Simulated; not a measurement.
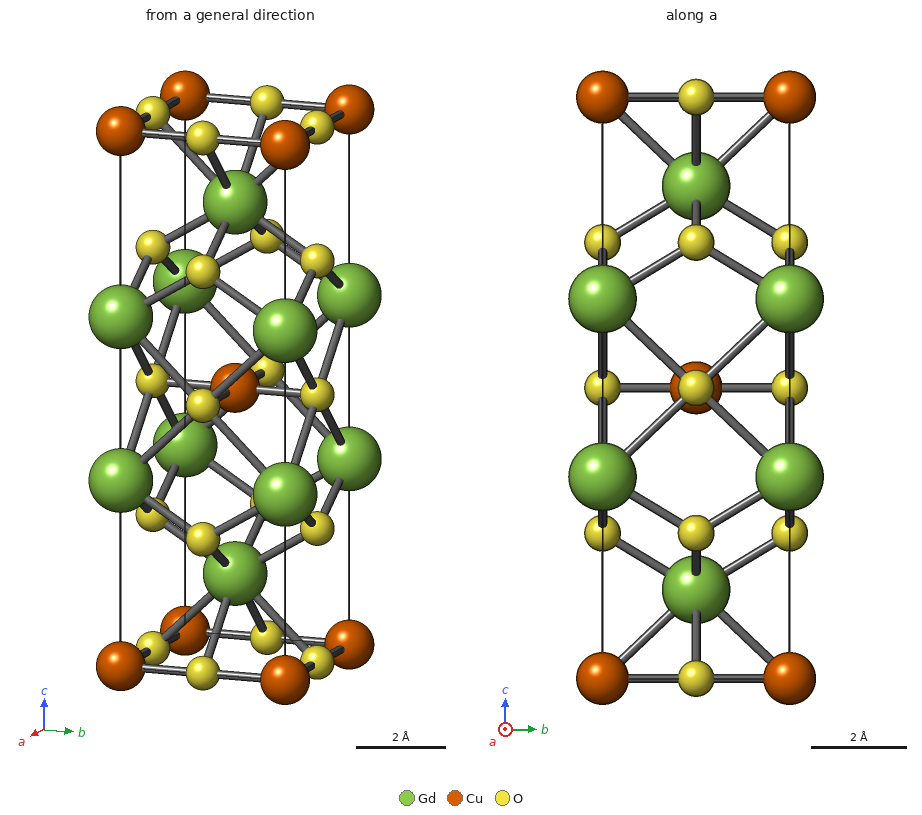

This ball-and-stick model is shown from a general direction and along the a axis. Atoms at the boundary of the conventional unit cell (the box) are drawn once for each face, edge or corner they touch.

The bonds drawn are Cu–O up to 2.57 Å, Gd–O up to 3.19 Å (cut-off distances).

The composition is Gd2CuO4.

How many neighbours does Cu have, and of what kind?

Four O in a square planar arrangement at about 2.0 Å.

What is the coordination of Gd?

Eight O in a distorted cubic arrangement at about 2.3 to 2.7 Å.

Describe the connectivity.

The bonds build a three-dimensional framework.

It goes back to a structure as deposited in the Crystallography Open Database. It was relaxed at fixed volume with the program, DFT PBE, scalar-relativistic, plane waves, PAW.

At this level of theory the cell isn't at rest (stretched, at -8 GPa), so its distances can differ from those at equilibrium, the more so the softer the solid.

Time and hardware: the PBE fixed-volume relaxation behind this (7 atoms in its input) needed 3.9 min on 4 threads of Arm Neoverse V1, with a peak memory of 1.1 GiB. The host was shared, so the time is rough. The program was a development build.
